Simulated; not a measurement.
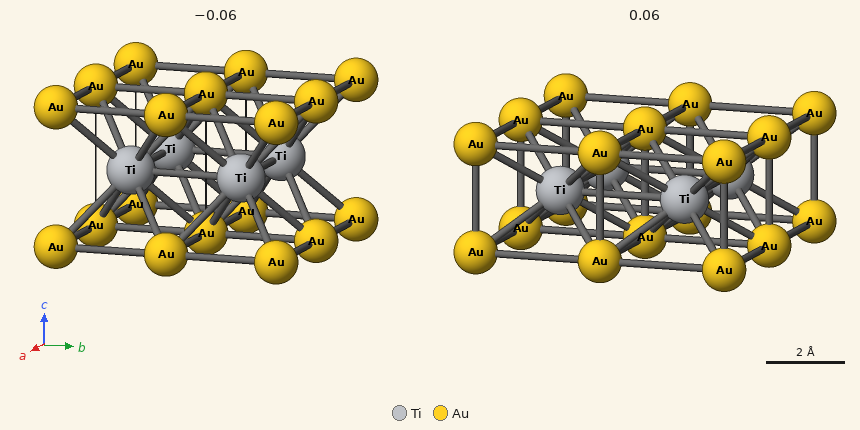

Solid TiAu (set up in Pm-3m), under biaxial strain in the a–b plane (c relaxed, atoms fixed by symmetry), with energies (extrapolated to zero smearing) counted from the relaxed crystal, which is the row at zero. The picture shows the first and the last member. The picture is a ball-and-stick view of the cell of the calculation, repeated 2 × 2 × 1 with one cell outlined, seen slightly off an axis.

Computed with an electronic-structure code: DFT PBEsol, scalar-relativistic, plane waves, PAW. Set-up: plane-wave cutoff 420 eV; k-point mesh 14 × 14 × 14; occupations gaussian; smearing width 0.1 eV; no spin polarisation; force threshold 0.008 eV/Å.

| strain | energy (meV/atom) | a (Å) | c (Å) |
| --- | --- | --- | --- |
| −0.06 | −36.74 | 3.025 | 3.672 |
| −0.04 | −17.81 | 3.089 | 3.530 |
| −0.02 | ? | ? | ? |
| 0.0 | 0.00 | 3.218 | 3.218 |
| 0.02 | −3.22 | 3.282 | 3.074 |
| 0.04 | −9.11 | 3.347 | 2.950 |
| 0.06 | −13.65 | 3.411 | 2.847 |

### Fill in the missing row.

A parabola through three neighbouring rows (−0.06, −0.04, 0.0) gives, with Lagrange weights, (−0.3333)(−36.74) + (1.0000)(−17.81) + (0.3333)(0.00) = −5.56 meV/atom. The calculation gives −3.17 meV/atom (a = 3.153 Å, c = 3.375 Å). The estimate is 2.39 meV/atom too low. The miss is large: three rows don't fix the curve here, or the series isn't smooth. Both neighbours of the unstrained cell lie lower, so it is unstable to this strain at this level. From the first member to the last: Au–Au 3.672 → 2.847 Å, Ti–Ti 3.672 → 2.847 Å, Au–Au 3.025 → 3.411 Å.

The whole series:

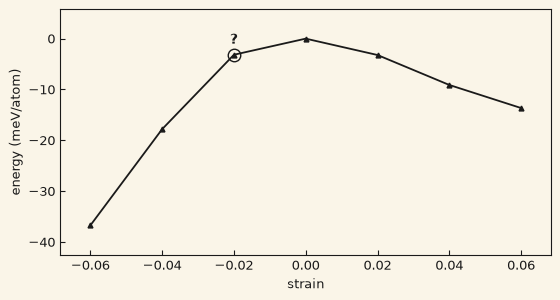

Wall-clock times with 2 atoms in the input, where recorded: PBEsol single point, 3.3 s; PBEsol cell relaxation (6 runs), 87 s to 2.3 min each. They ran on one thread (processor not recorded). Each time covers all that its run computed. The program was a development build.
